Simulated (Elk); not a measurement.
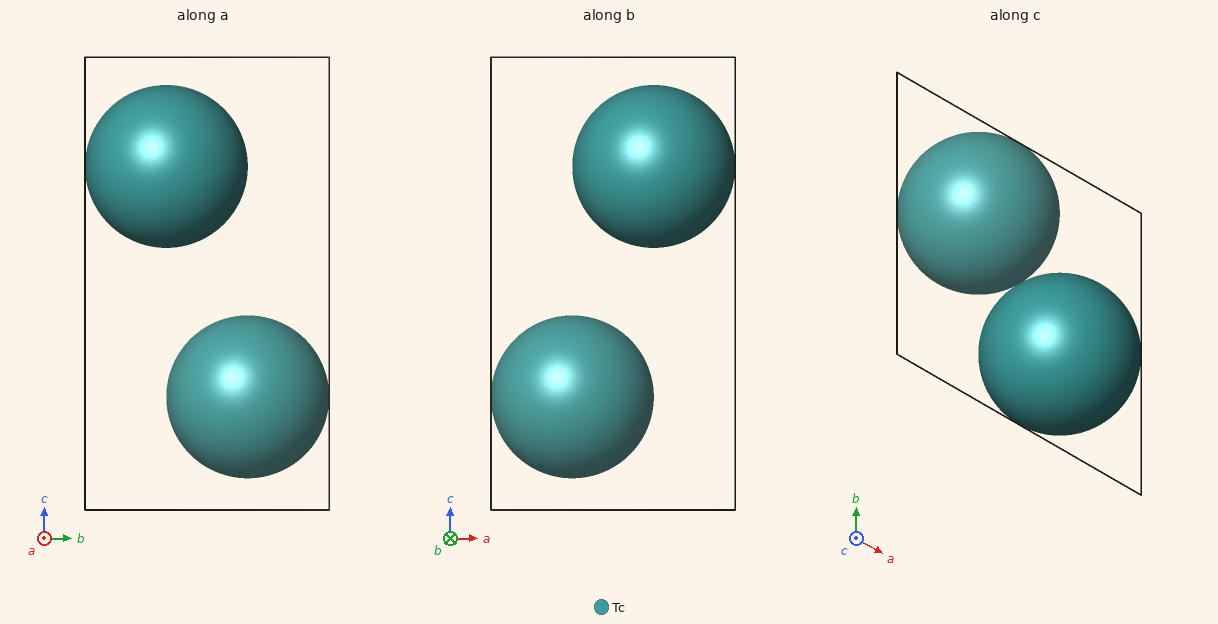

Spheres-only drawing of the structure, looking along the a axis, along the b axis and along the c axis. The parallelepiped is the unit cell.

How many atoms does the box hold, once sharing is allowed for?

2 (technetium), counting shared atoms by their share.

Which higher symmetry does the arrangement come close to?

Strictly the space group is P-3m1 (No. 164, within 0.01 Å). It is a distorted form of a primitive hexagonal structure, space group P6_3/mmc (No. 194) within 0.25 Å: hexagonal close-packed (Mg type).

The cell started as a structure listed in the Materials Project. The cell was then strained or its atoms displaced on purpose. Elk was used for an electronic-structure calculation on it.

Timing: the Elk run behind this (2 atoms in its input) needed 48 s of wall time on one thread (processor not recorded). The command was `OMP_NUM_THREADS=1 elk`.
